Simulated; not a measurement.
**Geometry relaxation, with input and output: Zn$_{21}$S$_{20}$ (charge +1) (part 3 of 3)**

The same run, continued: Zn$_{21}$S$_{20}$ (defect cell, 41 atoms in the cell, total charge +1); DFT PBE, scalar-relativistic, plane waves, PAW, spin-polarised; cutoff 420 eV, 2×2×2 k-mesh, Gaussian smearing of 0.01 eV, collinear spins. The structure derives from a Materials Project entry. It belongs to a series of runs on one base structure; here: S vacancy (site a), charge +1, atoms relaxed at the host's cell, started again with a moment of 3 μB.

Output, continued
```
--- Relaxed structure (2 steps of the walk, 2 accepted, 0 SCFs on fresh bases) ---
  F+E_penalty+E_count = -87777.87705665 eV   max|allowed force component| = 1.777e-2 eV/Å
  atoms:
    - { symbol: Zn, position: [-0.0002873743666667039, -0.0002873743666666484, 1.0008621231] }
    - { symbol: Zn, position: [0.28521857970000014, 0.14103487330000003, 0.9998584839999999] }
    - { symbol: Zn, position: [0.5738880630000001, 0.2852185796999999, 0.999858484] }
    - { symbol: Zn, position: [0.14103487330000009, 0.5738880629999998, 0.999858484] }
    - { symbol: Zn, position: [0.8576825822666665, 0.4285193771666665, 0.9997636302] }
    - { symbol: Zn, position: [0.42851937716666655, 0.7140344103666665, 0.9997636302000001] }
    - { symbol: Zn, position: [0.7140344103666668, 0.8576825822666663, 0.9997636302000001] }
    - { symbol: Zn, position: [0.7775216887999999, 0.7775216888, 0.6674349336] }
    - { symbol: Zn, position: [0.06189628983333348, 0.920947660633333, 0.6692466021] }
    - { symbol: Zn, position: [0.3479094474333334, 0.061896289833333284, 0.6692466021] }
    - { symbol: Zn, position: [0.9209476606333334, 0.3479094474333333, 0.6692466021000001] }
    - { symbol: Zn, position: [0.6470191798000001, 0.18591543089999998, 0.6735352278] }
    - { symbol: Zn, position: [0.18591543090000012, 0.4935301615, 0.6735352278] }
    - { symbol: Zn, position: [0.4935301615000002, 0.6470191798, 0.6735352277999999] }
    - { symbol: Zn, position: [0.5640546802666667, 0.5640546802666667, 0.30783595919999995] }
    - { symbol: Zn, position: [0.8436963141, 0.6977498781999999, 0.3328147636] }
    - { symbol: Zn, position: [0.12573904410000009, 0.8436963141, 0.3328147636] }
    - { symbol: Zn, position: [0.6977498782, 0.12573904410000003, 0.33281476360000006] }
    - { symbol: Zn, position: [0.4108197429666666, 0.9859852565666665, 0.3324188991] }
    - { symbol: Zn, position: [0.9859852565666669, 0.2707761013666666, 0.3324188991] }
    - { symbol: Zn, position: [0.27077610136666663, 0.41081974296666657, 0.3324188991] }
    - { symbol: S, position: [0.9165663831333334, 0.9165663831333332, 0.2503008506] }
    - { symbol: S, position: [0.20198266779999996, 0.0603026723, 0.2492134316] }
    - { symbol: S, position: [0.4885012282999999, 0.20198266779999993, 0.24921343160000003] }
    - { symbol: S, position: [0.06030267230000011, 0.4885012282999998, 0.2492134316] }
    - { symbol: S, position: [0.7749157, 0.34275735919999994, 0.2514904961] }
    - { symbol: S, position: [0.3427573592, 0.6308364446999999, 0.2514904961] }
    - { symbol: S, position: [0.6308364446999999, 0.7749156999999999, 0.2514904961] }
    - { symbol: S, position: [0.7594715175, 0.6133935939999999, 0.5828127615] }
    - { symbol: S, position: [0.04432212700000013, 0.7594715174999999, 0.5828127615] }
    - { symbol: S, position: [0.6133935940000002, 0.04432212700000007, 0.5828127614999999] }
    - { symbol: S, position: [0.32804545930000006, 0.9008299385999998, 0.5824234090999999] }
    - { symbol: S, position: [0.9008299385999999, 0.18870119299999985, 0.5824234091] }
    - { symbol: S, position: [0.188701193, 0.3280454592999999, 0.5824234091] }
    - { symbol: S, position: [0.6943449530666668, 0.6943449530666667, 0.9169651408] }
    - { symbol: S, position: [0.9788644476333336, 0.8384432517333333, 0.9169552337000001] }
    - { symbol: S, position: [0.2657370669333334, 0.9788644476333334, 0.9169552337] }
    - { symbol: S, position: [0.8384432517333336, 0.2657370669333332, 0.9169552337] }
    - { symbol: S, position: [0.5497991213999999, 0.12483045399999992, 0.9170962950000001] }
    - { symbol: S, position: [0.12483045399999998, 0.4082741295999999, 0.9170962950000001] }
    - { symbol: S, position: [0.4082741296, 0.5497991213999999, 0.917096295] }
--- Löwdin populations: 41 sites ---
  site symbol       q [e]    m [muB]
     0     Zn     10.7211    -0.0002
     1     Zn     10.7190    -0.0006
     2     Zn     10.7190    -0.0006
     3     Zn     10.7190    -0.0006
     4     Zn     10.7283     0.0011
     5     Zn     10.7283     0.0011
     6     Zn     10.7283     0.0011
     7     Zn     10.7312     0.0018
     8     Zn     10.7227     0.0004
     9     Zn     10.7227     0.0004
    10     Zn     10.7227     0.0004
    11     Zn     10.8312     0.0745
    12     Zn     10.8312     0.0745
    13     Zn     10.8312     0.0745
    14     Zn     10.8074     0.0543
    15     Zn     10.7173    -0.0004
    16     Zn     10.7173    -0.0004
    17     Zn     10.7173    -0.0004
    18     Zn     10.7174    -0.0004
    19     Zn     10.7174    -0.0004
    20     Zn     10.7174    -0.0004
    21      S      7.0691     0.0001
    22      S      7.0684     0.0002
    23      S      7.0684     0.0002
    24      S      7.0684     0.0002
    25      S      7.0607     0.0114
    26      S      7.0607     0.0114
    27      S      7.0607     0.0114
    28      S      7.0590     0.0139
    29      S      7.0590     0.0139
    30      S      7.0590     0.0139
    31      S      7.0588     0.0136
    32      S      7.0588     0.0136
    33      S      7.0588     0.0136
    34      S      7.0714     0.0013
    35      S      7.0657     0.0009
    36      S      7.0657     0.0009
    37      S      7.0657     0.0009
    38      S      7.0597     0.0141
    39      S      7.0597     0.0141
    40      S      7.0597     0.0141
  spilling = 0.011254 (of n_electrons = 371.000000)
```

File populations.tsv
```
# site	symbol	l	j	q_up	q_dn
# orbitals = lowdin
# n_electrons = 371.000000
# spilling = 0.011254
0	Zn	0_4S	-	0.372260	0.372429
0	Zn	2_3D	-	4.988205	4.988189
1	Zn	0_4S	-	0.371050	0.371761
1	Zn	2_3D	-	4.988124	4.988031
2	Zn	0_4S	-	0.371050	0.371761
2	Zn	2_3D	-	4.988124	4.988031
3	Zn	0_4S	-	0.371050	0.371761
3	Zn	2_3D	-	4.988124	4.988031
4	Zn	0_4S	-	0.376245	0.375411
4	Zn	2_3D	-	4.988460	4.988165
5	Zn	0_4S	-	0.376245	0.375411
5	Zn	2_3D	-	4.988460	4.988165
6	Zn	0_4S	-	0.376245	0.375411
6	Zn	2_3D	-	4.988460	4.988165
7	Zn	0_4S	-	0.378088	0.376803
7	Zn	2_3D	-	4.988409	4.987935
8	Zn	0_4S	-	0.373537	0.373355
8	Zn	2_3D	-	4.987996	4.987793
9	Zn	0_4S	-	0.373537	0.373355
9	Zn	2_3D	-	4.987996	4.987793
10	Zn	0_4S	-	0.373537	0.373355
10	Zn	2_3D	-	4.987996	4.987793
11	Zn	0_4S	-	0.465201	0.390806
11	Zn	2_3D	-	4.987668	4.987541
12	Zn	0_4S	-	0.465201	0.390806
12	Zn	2_3D	-	4.987668	4.987541
13	Zn	0_4S	-	0.465201	0.390806
13	Zn	2_3D	-	4.987668	4.987541
14	Zn	0_4S	-	0.443720	0.389591
14	Zn	2_3D	-	4.987137	4.986991
15	Zn	0_4S	-	0.370391	0.370830
15	Zn	2_3D	-	4.988086	4.988004
16	Zn	0_4S	-	0.370391	0.370830
16	Zn	2_3D	-	4.988086	4.988004
17	Zn	0_4S	-	0.370391	0.370830
17	Zn	2_3D	-	4.988086	4.988004
18	Zn	0_4S	-	0.370434	0.370924
18	Zn	2_3D	-	4.988065	4.987989
19	Zn	0_4S	-	0.370434	0.370924
19	Zn	2_3D	-	4.988065	4.987989
20	Zn	0_4S	-	0.370434	0.370924
20	Zn	2_3D	-	4.988065	4.987989
21	S	0_3S	-	0.927943	0.928169
21	S	1_3P	-	2.606664	2.606323
22	S	0_3S	-	0.927817	0.928065
22	S	1_3P	-	2.606472	2.606061
23	S	0_3S	-	0.927817	0.928065
23	S	1_3P	-	2.606472	2.606061
24	S	0_3S	-	0.927817	0.928065
24	S	1_3P	-	2.606472	2.606061
25	S	0_3S	-	0.930566	0.929277
25	S	1_3P	-	2.605480	2.595367
26	S	0_3S	-	0.930566	0.929277
26	S	1_3P	-	2.605480	2.595367
27	S	0_3S	-	0.930566	0.929277
27	S	1_3P	-	2.605480	2.595367
28	S	0_3S	-	0.931657	0.930034
28	S	1_3P	-	2.604785	2.592538
29	S	0_3S	-	0.931657	0.930034
29	S	1_3P	-	2.604785	2.592538
30	S	0_3S	-	0.931657	0.930034
30	S	1_3P	-	2.604785	2.592538
31	S	0_3S	-	0.931507	0.929906
31	S	1_3P	-	2.604675	2.592684
32	S	0_3S	-	0.931507	0.929906
32	S	1_3P	-	2.604675	2.592684
33	S	0_3S	-	0.931507	0.929906
33	S	1_3P	-	2.604675	2.592684
34	S	0_3S	-	0.929547	0.929662
34	S	1_3P	-	2.606785	2.605362
35	S	0_3S	-	0.927773	0.927953
35	S	1_3P	-	2.605538	2.604482
36	S	0_3S	-	0.927773	0.927953
36	S	1_3P	-	2.605538	2.604482
37	S	0_3S	-	0.927773	0.927953
37	S	1_3P	-	2.605538	2.604482
38	S	0_3S	-	0.930962	0.929140
38	S	1_3P	-	2.605911	2.593664
39	S	0_3S	-	0.930962	0.929140
39	S	1_3P	-	2.605911	2.593664
40	S	0_3S	-	0.930962	0.929140
40	S	1_3P	-	2.605911	2.593664
```

Trajectory as extended XYZ (Å, eV, eV/Å), 2 frames, from step=1 to step=2
```
41
Lattice="9.6155 -3.3309 0.0000 7.6924 6.6618 0.0000 5.7693 1.1103 9.4493" Properties=species:S:1:pos:R:3:forces:R:3 step=1 energy=-87777.87706
Zn    5.7693    1.1103    9.4574    0.0000   0.0000   0.0089
Zn    9.5959    1.0997    9.4480   -0.0004   0.0002   0.0093
Zn   13.4807    1.0987    9.4480    0.0000  -0.0004   0.0093
Zn   11.5392    4.4635    9.4480    0.0004   0.0002   0.0093
Zn   17.3113    1.1079    9.4471   -0.0025  -0.0043   0.0069
Zn   15.3810    4.4395    9.4471   -0.0024   0.0044   0.0069
Zn   19.2314    4.4454    9.4471    0.0050  -0.0001   0.0069
Zn   17.3079    3.3309    6.3068    0.0000   0.0000  -0.0061
Zn   11.5406    6.6721    6.3239    0.0044  -0.0028  -0.0043
Zn    7.6825   -0.0034    6.3239    0.0002   0.0052  -0.0043
Zn   15.3927   -0.0068    6.3239   -0.0046  -0.0024  -0.0043
Zn   11.5374   -0.1688    6.3644    0.0021  -0.0022  -0.0052
Zn    9.4699    3.4164    6.3644   -0.0030  -0.0007  -0.0052
Zn   13.6085    3.4143    6.3644    0.0009   0.0030  -0.0052
Zn   11.5386    2.2206    2.9088    0.0000   0.0000  -0.0180
Zn   15.4001    2.2075    3.1449    0.0020  -0.0020  -0.0040
Zn    9.6192    5.5713    3.1449    0.0007   0.0027  -0.0040
Zn    9.5966   -1.1170    3.1449   -0.0027  -0.0007  -0.0040
Zn   13.4527    5.5691    3.1411   -0.0005   0.0021  -0.0017
Zn   13.4815   -1.1113    3.1411    0.0020  -0.0006  -0.0017
Zn    7.6817    2.2040    3.1411   -0.0015  -0.0014  -0.0017
S    17.3079    3.3309    2.3652    0.0000   0.0000   0.0018
S     3.8438    0.0056    2.3549   -0.0003  -0.0008  -0.0007
S     7.6887   -0.0049    2.3549    0.0008   0.0001  -0.0007
S     5.7754    3.3301    2.3549   -0.0005   0.0007  -0.0007
S    11.5388   -0.0186    2.3764    0.0023   0.0050   0.0051
S     9.5994    3.3401    2.3764    0.0031  -0.0045   0.0051
S    13.4777    3.3403    2.3764   -0.0055  -0.0005   0.0051
S    15.3836    2.2037    5.5072   -0.0056   0.0030  -0.0007
S     9.6308    5.5589    5.5072    0.0002  -0.0064  -0.0007
S     9.6015   -1.1008    5.5072    0.0054   0.0034  -0.0007
S    13.4441    5.5551    5.5035   -0.0066   0.0001   0.0011
S    13.4737   -1.0968    5.5035    0.0034   0.0057   0.0011
S     7.6981    2.2035    5.5035    0.0032  -0.0058   0.0011
S    17.3079    3.3309    8.6647    0.0000   0.0000  -0.0038
S    21.1521    3.3431    8.6646   -0.0014   0.0007  -0.0004
S    15.3752    6.6540    8.6646    0.0001  -0.0016  -0.0004
S    15.3964   -0.0044    8.6646    0.0013   0.0009  -0.0004
S    11.5379    0.0185    8.6659    0.0001   0.0013   0.0002
S     9.6319    3.3223    8.6659    0.0011  -0.0007   0.0002
S    13.4461    3.3210    8.6659   -0.0012  -0.0006   0.0002
41
Lattice="9.6155 -3.3309 0.0000 7.6924 6.6618 0.0000 5.7693 1.1103 9.4493" Properties=species:S:1:pos:R:3:forces:R:3 step=2 energy=-87777.87706
Zn    5.7693    1.1103    9.4574    0.0000   0.0000   0.0089
Zn    9.5959    1.0997    9.4480   -0.0004   0.0002   0.0093
Zn   13.4807    1.0987    9.4480    0.0000  -0.0004   0.0093
Zn   11.5392    4.4635    9.4480    0.0004   0.0002   0.0093
Zn   17.3113    1.1079    9.4471   -0.0025  -0.0043   0.0069
Zn   15.3810    4.4395    9.4471   -0.0025   0.0043   0.0069
Zn   19.2314    4.4454    9.4471    0.0050   0.0000   0.0069
Zn   17.3079    3.3309    6.3068    0.0000   0.0000  -0.0062
Zn   11.5406    6.6721    6.3239    0.0044  -0.0028  -0.0043
Zn    7.6825   -0.0034    6.3239    0.0002   0.0052  -0.0043
Zn   15.3927   -0.0068    6.3239   -0.0046  -0.0024  -0.0043
Zn   11.5374   -0.1688    6.3644    0.0021  -0.0021  -0.0053
Zn    9.4699    3.4164    6.3644   -0.0029  -0.0008  -0.0053
Zn   13.6085    3.4143    6.3644    0.0007   0.0029  -0.0053
Zn   11.5386    2.2206    2.9088    0.0000   0.0000  -0.0178
Zn   15.4001    2.2075    3.1449    0.0020  -0.0020  -0.0040
Zn    9.6192    5.5713    3.1449    0.0007   0.0027  -0.0040
Zn    9.5966   -1.1170    3.1449   -0.0027  -0.0007  -0.0040
Zn   13.4527    5.5691    3.1411   -0.0005   0.0020  -0.0017
Zn   13.4815   -1.1113    3.1411    0.0020  -0.0006  -0.0017
Zn    7.6817    2.2040    3.1411   -0.0015  -0.0014  -0.0017
S    17.3079    3.3309    2.3652    0.0000   0.0000   0.0017
S     3.8438    0.0056    2.3549   -0.0003  -0.0008  -0.0007
S     7.6887   -0.0049    2.3549    0.0008   0.0001  -0.0007
S     5.7754    3.3301    2.3549   -0.0005   0.0007  -0.0007
S    11.5388   -0.0186    2.3764    0.0023   0.0050   0.0051
S     9.5994    3.3401    2.3764    0.0032  -0.0045   0.0051
S    13.4777    3.3403    2.3764   -0.0055  -0.0005   0.0051
S    15.3836    2.2037    5.5072   -0.0056   0.0030  -0.0007
S     9.6308    5.5589    5.5072    0.0002  -0.0064  -0.0007
S     9.6015   -1.1008    5.5072    0.0054   0.0034  -0.0007
S    13.4441    5.5551    5.5035   -0.0066   0.0001   0.0011
S    13.4737   -1.0968    5.5035    0.0034   0.0056   0.0011
S     7.6981    2.2035    5.5035    0.0032  -0.0058   0.0011
S    17.3079    3.3309    8.6647    0.0000   0.0000  -0.0038
S    21.1521    3.3431    8.6646   -0.0014   0.0007  -0.0004
S    15.3752    6.6540    8.6646    0.0001  -0.0016  -0.0004
S    15.3964   -0.0044    8.6646    0.0013   0.0009  -0.0004
S    11.5379    0.0185    8.6659    0.0001   0.0013   0.0002
S     9.6319    3.3223    8.6659    0.0011  -0.0007   0.0002
S    13.4461    3.3210    8.6659   -0.0012  -0.0005   0.0002
```

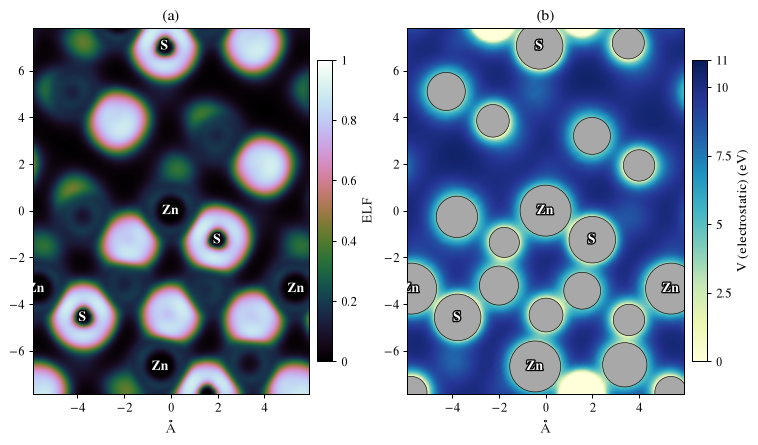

(a) ELF; (b) electrostatic potential (local pseudopotential plus Hartree) felt by an electron on the (11̄0) plane of the calculation cell. Grey discs, where drawn, cover atomic cores. The section cuts through Zn and S sites. Zn–S (2.36 Å): the ELF is about 0.55 at the midpoint; no shared pair; the contact is polar. Outside the cores the potential energy rises away from the atoms and is highest about 2.2 Å from the nearest atoms; outside the discs it spans about 10 eV, and its zero is arbitrary. In a PAW calculation such maps are meaningful between the atoms, not at the nuclei.

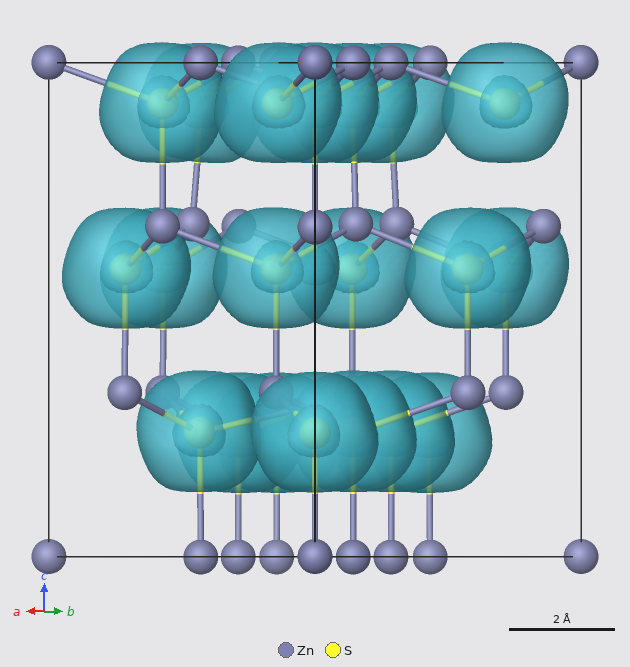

Isosurface of the ELF at 0.65 (cyan), seen along [110]. Core shells and regions of very low density are left out. Sticks mark near contacts. The outline is the calculation cell. Values along some short contacts: Zn–S (2.30 Å): the ELF is about 0.55 at the midpoint (no shared pair; the contact is polar). Zn–S (2.34 Å): the ELF is about 0.55 at the midpoint; a polar contact without a shared pair, in a metal.

Results in brief

| quantity | value |
| --- | --- |
| outcome | converged |
| electrons treated | 371 |
| free energy | −87777.8771 eV |
| Fermi energy | 6.823 eV |
| gap on the k-point mesh | none (metallic) |
| net moment of the cell | 0.75 μB |
| integrated absolute moment | 0.79 μB |
| final volume | 847.41 Å³ |
| largest force (length of the vector) at the end | 0.018 eV/Å |
| hardware | 4 threads of Intel Xeon (Granite Rapids), 32 GiB of memory available, shared host |
| wall time | 48 s (CPU time 3.1 min) |
| peak memory | 4.1 GiB |

The cell is charged and computed with a neutralising background, so its energy and pressure depend on the cell and aren't those of a real crystal.
